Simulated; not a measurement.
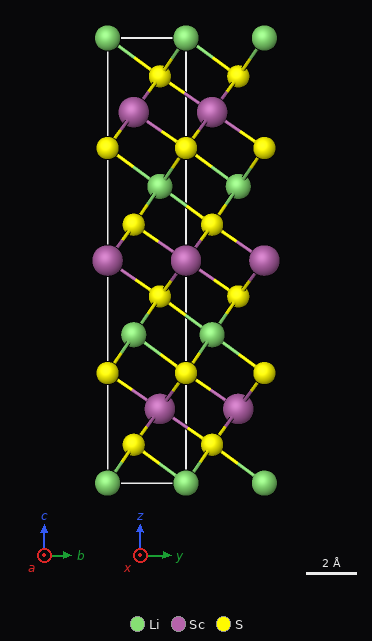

A scan of crystalline LiScS2 (R-3m): the ratio of the cell's length along z to its lengths across, counted as 1 for the reference, is changed at fixed volume (a c/a path), with the atoms kept at their fractional coordinates. x, y and z are the Cartesian axes of the input. The picture shows the reference cell. The picture is a ball-and-stick view of the conventional cell (3 times the calculation's cell), repeated 2 × 2 × 1 with one cell outlined, seen along the a axis. Lengths and directions refer to the drawn axes.

These are results of an electronic-structure code, DFT PBE, scalar-relativistic, plane waves, PAW, not measurements. Settings: plane-wave cutoff 420 eV; k-point mesh 9 × 9 × 9; occupations gaussian; smearing width 0.05 eV; no spin polarisation. Energies (free energies at the smearing named) are counted from the cell as listed in its source, which wasn't relaxed.

Input file:
```yaml
crystal:
  lattice:
    - [1.8454424101, 1.0654666722, 6.0488858]
    - [-1.8454424101, 1.0654666722, 6.0488858]
    - [0.0, -2.1309333445, 6.0488858]
  atoms:
    - { symbol: Li, position: [0.0, 0.0, 0.0] }
    - { symbol: Sc, position: [0.5, 0.5, 0.5] }
    - { symbol: S, position: [0.75277692, 0.75277692, 0.75277692] }
    - { symbol: S, position: [0.24722308, 0.24722308, 0.24722308] }
basis:
  ecutwfc: 420
kpoints:
  mp_grid: { grid: [9, 9, 9] }
hamiltonian:
  xc: pbe
scf:
  occupations: { method: gaussian, width: 0.05 }
output:
  forces: true
  stress: true
  eigenvalues: true
  write_density: true
  write_potential: true
  elf: true
  volumetric_format: npy
```

Command:
```bash
dft run input.yaml --threads 1 --pin off --max-ram 1228MiB --backend cpu --events-out ev --progress --plain --runs-dir out
```

Q: Predict the energy profile (the relative ratio: 0.80, 0.85, 0.92, 0.96, 1.00, 1.05, 1.10, 1.20, 1.30).

A:
```
axial ratio over its reference value  energy change (meV/atom)
                                0.80                     132.1
                                0.85                      75.7
                                0.92                      22.3
                                0.96                       6.0
                                1.00                       0.0
                                1.05                       6.8
                                1.10                      29.0
                                1.20                     117.0
                                1.30                     259.5
```

The lowest computed point lies at the relative ratio 1.00 (0.0 meV/atom). The end points stand at 132.1 meV/atom (0.80) and 259.5 meV/atom (1.30). The distortion keeps the space group R-3m. At the relative ratio 1.30 the cell of the drawing goes a 3.691 → 3.382 Å, b 3.691 → 3.382 Å, c 18.147 → 21.615 Å.

As a plot:

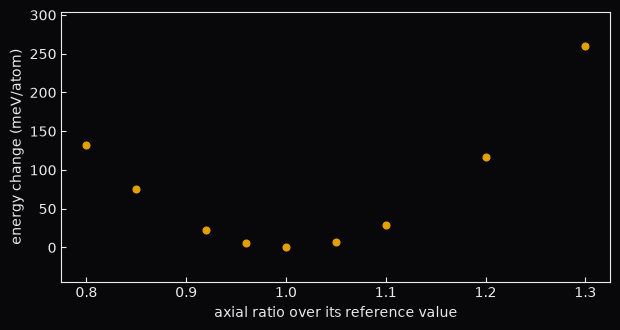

Timing: 9 of the runs behind this (PBE single point; inputs of 4 atoms) took 4.2 to 7.2 s of wall time each (median 5.7 s), on one thread (processor not recorded). The program was a development build.
